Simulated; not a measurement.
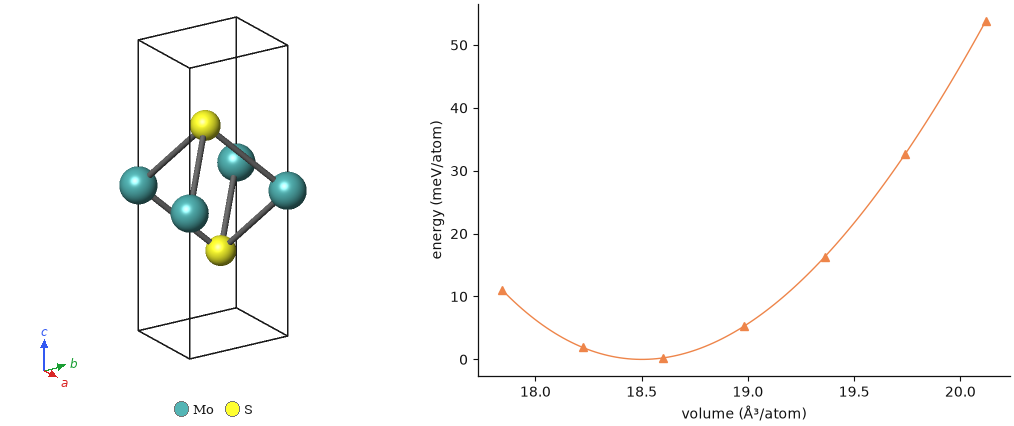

The plot gives the computed energy against volume for MoS₂, space group P-3m1 (No. 164). The conventional cell is drawn beside the plot.

Starting cell:
```
CELL_PARAMETERS angstrom
3.22746 0.00000 0.00000
-1.61373 2.79507 0.00000
0.00000 0.00000 6.31247
ATOMIC_POSITIONS crystal
Mo 0.00000 0.00000 0.50000
S 0.66667 0.33333 0.74468
S 0.33333 0.66667 0.25532
```

How it was computed, with an electronic-structure code: all-electron LAPW DFT, no spin polarisation; energies at scaled volumes of the given cell, shape and fractions fixed, counted from the fit's minimum, third-order Birch-Murnaghan fit. Level: PBEsol.

```json
{"setting": "k mesh", "value": "9×9×4"}
{"setting": "occupations", "value": "Fermi–Dirac"}
{"setting": "smearing width", "value": "0.05 eV"}
{"setting": "potentials", "value": "all electron LAPW, scalar relativistic"}
{"setting": "program settings", "value": "basis error eV/atom 0.001"}
```

From this curve and the settings, what does the calculation give for the pressure at the same points?

The pressure falls from 5.57 GPa at volume 17.84 Å³/atom to −9.88 GPa at 20.12 Å³/atom, and changes sign near 18.51 Å³/atom.

| volume (Å³/atom) | pressure (GPa) |
| --- | --- |
| 17.84 | 5.57 |
| 18.22 | 2.23 |
| 18.60 | −0.76 |
| 18.98 | −3.43 |
| 19.36 | −5.82 |
| 19.74 | −7.96 |
| 20.12 | −9.88 |

Keep in mind: the atomic fractions, and in a volume scan the shape, are frozen while scaling, which makes layered, chain and framework solids too stiff.

The PBEsol equation of state behind this (3 atoms in its input) took 69 s of wall time on 2 threads of Arm Neoverse V1. The host was shared, so the time is rough. The program was a development build.
